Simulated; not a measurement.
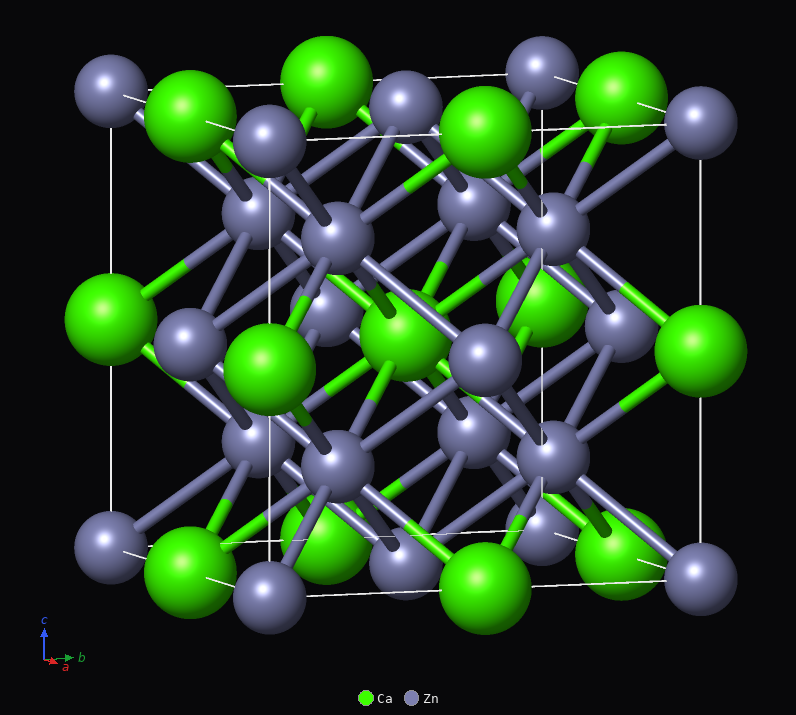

We look at a ball-and-stick model of the crystal slightly off an axis. The box is the conventional unit cell; atoms on or close to its faces, edges and corners are drawn wherever they repeat. Cell: a = 6.71 Å, b = 6.71 Å, c = 6.71 Å, α = 90.00°, β = 90.00°, γ = 90.00°.

The structure comes from a structure listed in the Materials Project. Earlier steps of the study may have refined or changed the cell and positions. A calculation with the program used it as input.

### Describe the arrangement of the atoms.

This is CaZn$_{3}$. Its lattice is face-centred cubic, its space group Fm-3m (No. 225). Prototype: D0₃ (BiF₃ or Fe₃Al type). There are 16 atoms in the cell: 4 Ca, 12 Zn. Ca is surrounded by eight Zn in a cubic arrangement at about 2.9 Å. Zn takes two kinds of site: 4a with eight Zn in a cubic arrangement at about 2.9 Å; 8c with four Ca and four Zn in a cubic arrangement (about 2.9 Å to Ca, 2.9 Å to Zn). The bonds build a three-dimensional framework.

Method: DFT LDA, scalar-relativistic, plane waves, PAW; a plane-wave cutoff of 420 eV, k-points about 0.14 Å⁻¹ apart, Gaussian smearing of 0.1 eV, no spin polarisation.

### Is the electronic structure metallic or gapped?

No gap: in this calculation bands cross the Fermi level.

### What net charge does each kind of atom have (Bader)?

Ca +1.17 e; Zn -0.44 to -0.30 e.

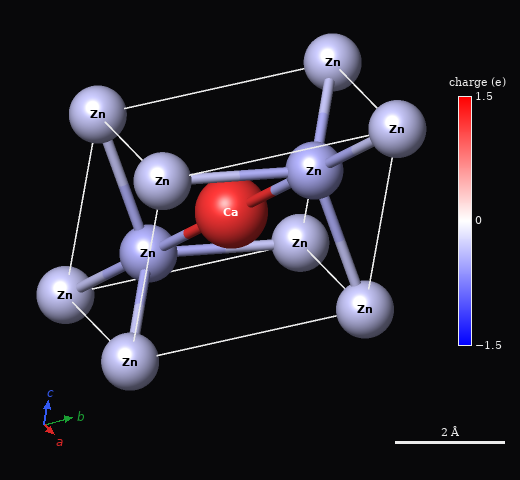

The atoms coloured by those charges. The run's cell of 4 atoms is drawn, so axes and origin can differ from the first picture.

### Is the structure relaxed at this level of theory?

No. All forces vanish to within 0.01 eV/Å. The pressure is -6.0 GPa, so the cell would contract.

Time and hardware: the LDA single point behind this (4 atoms in its input) took 48 s (wall time) on one thread of Arm Neoverse V2. Command: `dft run input.yaml --threads 1 --pin off --max-ram 2560MiB --backend cpu --events-out ev --progress --plain --runs-dir out`. The host was shared with other jobs. The program was a development build.
